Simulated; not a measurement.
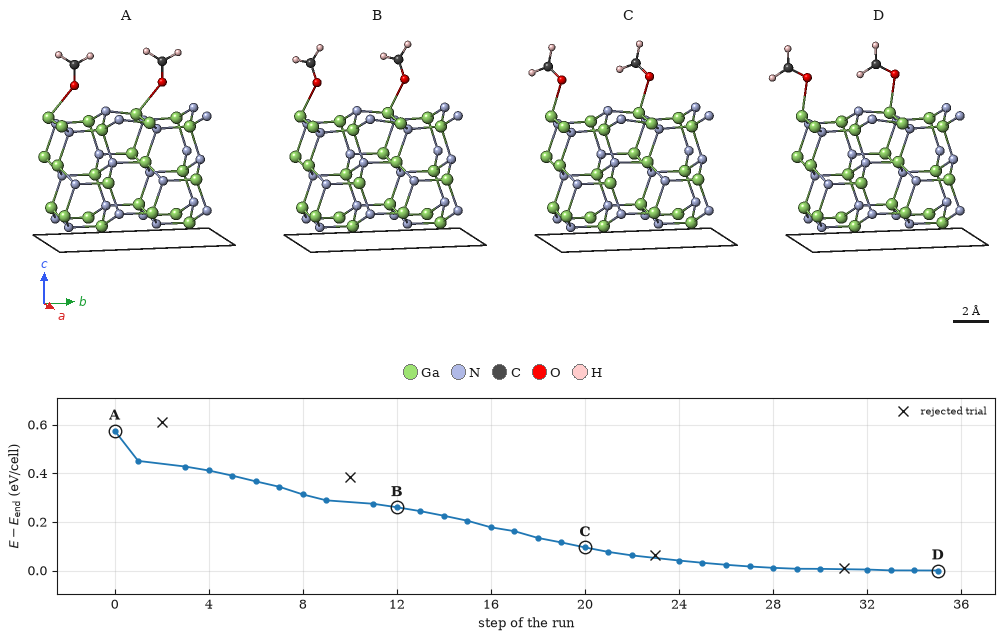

Frames of a constrained relaxation of a slab of composition Ga₁₂H₂CN₁₂O (cut from the P6_3mc phase), marked on the history of the run. The picture is a ball-and-stick view of the 1 × 2 repeat of the cell, outlined in the plane, without the vacuum (origin shifted), seen slightly off an axis.

Case: 1 CH2O a cell, upright, over a hollow N-Ga-N site. The slab is the (1 0 0) face of GaN with CH2O on it. 12 atoms are held fixed.

Method: DFT PBE+D3(BJ), scalar-relativistic, plane waves, PAW.

The input:
```yaml
crystal:
  lattice:
    - [6.3931260417, 0.0, 0.0]
    - [0.0, 5.2085710379, 0.0]
    - [0.0, 0.0, 26.221077822]
  atoms:
    - { symbol: Ga, position: [0.5, 0.000811033, 0.3050980609] }
    - { symbol: Ga, position: [0.0, 0.000811033, 0.3050980609] }
    - { symbol: "N", position: [0.5, 0.624188967, 0.3050980609] }
    - { symbol: "N", position: [0.0, 0.624188967, 0.3050980609] }
    - { symbol: Ga, position: [0.75, 0.500811033, 0.3402899118] }
    - { symbol: Ga, position: [0.25, 0.500811033, 0.3402899118] }
    - { symbol: "N", position: [0.75, 0.124188967, 0.3402899118] }
    - { symbol: "N", position: [0.25, 0.124188967, 0.3402899118] }
    - { symbol: Ga, position: [0.75, 0.000811033, 0.4106736136] }
    - { symbol: Ga, position: [0.25, 0.000811033, 0.4106736136] }
    - { symbol: "N", position: [0.75, 0.624188967, 0.4106736136] }
    - { symbol: "N", position: [0.25, 0.624188967, 0.4106736136] }
    - { symbol: Ga, position: [0.0, 0.4985576252, 0.4438161508] }
    - { symbol: Ga, position: [0.5, 0.4985576252, 0.4438161508] }
    - { symbol: "N", position: [0.0, 0.1230416522, 0.4448916022] }
    - { symbol: "N", position: [0.5, 0.1230416522, 0.4448916022] }
    - { symbol: Ga, position: [0.0, 0.0043178342, 0.5194502871] }
    - { symbol: Ga, position: [0.5, 0.0043178342, 0.5194502871] }
    - { symbol: "N", position: [0.0, 0.6288801609, 0.5169877661] }
    - { symbol: "N", position: [0.5, 0.6288801609, 0.5169877661] }
    - { symbol: Ga, position: [0.25, 0.4696438517, 0.5408983508] }
    - { symbol: Ga, position: [0.75, 0.4696438517, 0.5408983508] }
    - { symbol: "N", position: [0.25, 0.1227596317, 0.5506126104] }
    - { symbol: "N", position: [0.75, 0.1227596317, 0.5506126104] }
    - { symbol: C, position: [0.3333333333, 0.7404278815, 0.6600474711] }
    - { symbol: O, position: [0.3333333333, 0.7404278815, 0.6135390854] }
    - { symbol: H, position: [0.4019128408, 0.8998759207, 0.6807254922] }
    - { symbol: H, position: [0.2647538258, 0.5809798423, 0.6807254922] }
basis:
  ecutwfc: 420
kpoints:
  mp_grid: { grid: [3, 3, 1] }
hamiltonian:
  xc: pbe
  dispersion: d3bj
scf:
  occupations: { method: gaussian, width: 0.05 }
output:
  forces: true
  eigenvalues: true
  write_density: true
  write_potential: true
  elf: true
  volumetric_format: npy
relax:
  adjacent_minimum: "off"
  f_tol: 0.04
  max_steps: 100
  constraints: [{ sites: [0, 1, 2, 3, 4, 5, 6, 7, 8, 9, 10, 11] }]
efield:
  axis: 3
  dipole_correction: true
  ramp_width: 0.04
```

Command:
```bash
dft run input.yaml --threads 4 --pin off --max-ram 10240MiB --backend cpu --events-out ev --progress --plain --runs-dir out
```

> What happens along the run?

The energy falls by 0.575 eV per cell of the calculation in 31 accepted moves (35 points after the start). Largest force component left free by the constraints: 1.3 eV/Å at the start, 0.031 eV/Å at the end. The line search rejected the trial steps at points 2, 10, 23, 31 of the run, counted from 0. The atom that moves furthest is H27 (3.45 Å within the plane). By element the largest moves are H 3.45 Å, C 2.38 Å, O 1.37 Å, Ga 0.09 Å, N 0.02 Å. The cell stays as it was. Some distances before and after: Ga21–O26 2.429 → 2.247 Å, Ga21–N23 1.825 → 1.853 Å, C25–H27 1.084 → 1.109 Å, Ga17–N24 1.898 → 1.917 Å. Bond angles that change, for instance: Ga13–N19–Ga21 99.5° → 102.6°, Ga14–N20–Ga21 99.5° → 102.2°, N19–Ga21–N23 118.5° → 116.4°. The run took 8 min on 4 threads of Intel(R) Xeon(R) 6975P-C (Granite Rapids), with other jobs on the host, peak memory 2.8 GiB. From step 0 to 12: H27 moves most (1.35 Å), energy −0.315 eV per cell of the calculation. From step 12 to 20: H27 moves most (1.48 Å), energy −0.165 eV per cell of the calculation. From step 20 to 35: H28 moves most (1.20 Å), energy −95.1 meV per cell of the calculation.

```json
{"step": "0", "E − E(0), meV/atom": "0.00", "largest force component, eV/Å": "1.2671", "note": ""}
{"step": "1", "E − E(0), meV/atom": "-4.44", "largest force component, eV/Å": "0.6332", "note": ""}
{"step": "2", "E − E(0), meV/atom": "1.34", "largest force component, eV/Å": "2.3674", "note": "rejected"}
{"step": "3", "E − E(0), meV/atom": "-5.27", "largest force component, eV/Å": "0.4088", "note": ""}
{"step": "4", "E − E(0), meV/atom": "-5.85", "largest force component, eV/Å": "0.2870", "note": ""}
{"step": "5", "E − E(0), meV/atom": "-6.61", "largest force component, eV/Å": "0.2146", "note": ""}
{"step": "6", "E − E(0), meV/atom": "-7.45", "largest force component, eV/Å": "0.5047", "note": ""}
{"step": "7", "E − E(0), meV/atom": "-8.24", "largest force component, eV/Å": "0.7331", "note": ""}
{"step": "8", "E − E(0), meV/atom": "-9.37", "largest force component, eV/Å": "0.4422", "note": ""}
{"step": "9", "E − E(0), meV/atom": "-10.24", "largest force component, eV/Å": "0.3119", "note": ""}
{"step": "10", "E − E(0), meV/atom": "-6.84", "largest force component, eV/Å": "1.4254", "note": "rejected"}
{"step": "11", "E − E(0), meV/atom": "-10.74", "largest force component, eV/Å": "0.3183", "note": ""}
{"step": "13", "E − E(0), meV/atom": "-11.82", "largest force component, eV/Å": "0.5478", "note": ""}
{"step": "14", "E − E(0), meV/atom": "-12.50", "largest force component, eV/Å": "0.7223", "note": ""}
{"step": "15", "E − E(0), meV/atom": "-13.23", "largest force component, eV/Å": "0.6560", "note": ""}
{"step": "17", "E − E(0), meV/atom": "-14.77", "largest force component, eV/Å": "0.4138", "note": ""}
{"step": "18", "E − E(0), meV/atom": "-15.76", "largest force component, eV/Å": "0.4079", "note": ""}
{"step": "19", "E − E(0), meV/atom": "-16.42", "largest force component, eV/Å": "0.4245", "note": ""}
{"step": "21", "E − E(0), meV/atom": "-17.82", "largest force component, eV/Å": "0.3683", "note": ""}
{"step": "22", "E − E(0), meV/atom": "-18.33", "largest force component, eV/Å": "0.5160", "note": ""}
{"step": "23", "E − E(0), meV/atom": "-18.28", "largest force component, eV/Å": "1.0652", "note": "rejected"}
{"step": "24", "E − E(0), meV/atom": "-19.08", "largest force component, eV/Å": "0.2535", "note": ""}
{"step": "26", "E − E(0), meV/atom": "-19.70", "largest force component, eV/Å": "0.1542", "note": ""}
{"step": "27", "E − E(0), meV/atom": "-19.95", "largest force component, eV/Å": "0.3296", "note": ""}
{"step": "28", "E − E(0), meV/atom": "-20.15", "largest force component, eV/Å": "0.4297", "note": ""}
{"step": "30", "E − E(0), meV/atom": "-20.30", "largest force component, eV/Å": "0.3768", "note": ""}
{"step": "31", "E − E(0), meV/atom": "-20.13", "largest force component, eV/Å": "0.2488", "note": "rejected"}
{"step": "32", "E − E(0), meV/atom": "-20.40", "largest force component, eV/Å": "0.1591", "note": ""}
{"step": "34", "E − E(0), meV/atom": "-20.53", "largest force component, eV/Å": "0.0441", "note": ""}
{"step": "35", "E − E(0), meV/atom": "-20.54", "largest force component, eV/Å": "0.0312", "note": ""}
```

Limits of the set-up: the periodic images lie only 5.2 Å apart, so the values are limited by the cell's size.
